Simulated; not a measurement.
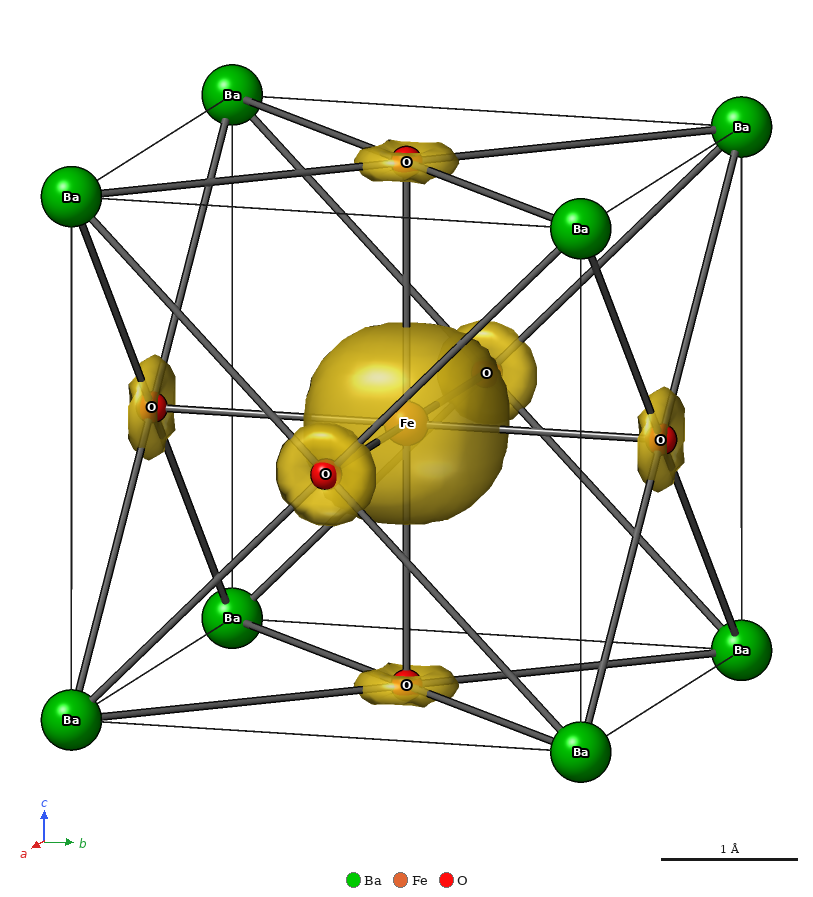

Figure. BaFeO3. Isosurfaces of the spin density (up minus down) at +0.3 (yellow) and −0.3 e/Å³ (cyan), seen slightly off an axis. Sticks mark near contacts.

Space group Pm-3m; spin-polarised.

The calculation used Kohn-Sham DFT of a periodic cell, PBE with D4, built-in PAW.

The density is the valence pseudo-density of a PAW calculation; it isn't the true density close to the nuclei.

Which atoms carry the moments, and with what signs?

Answer. The largest spin moments sit on Fe: +2.9 μB in one cell of 5 atoms, with smaller moments on other sites: O (up to +0.19 μB): parallel main moments, as the calculation's own cell holds one site of this kind. The cell of the calculation (5 atoms) carries 3.8 μB of net spin moment. Only one sign reaches the isovalue.

The PBE+D4 cell relaxation behind this (5 atoms in its input) took 8.4 s of wall time on 2 threads of AMD EPYC 9R45 (Zen 5), with a peak memory of 0.47 GiB. The host was shared with other jobs. The program was a development build.
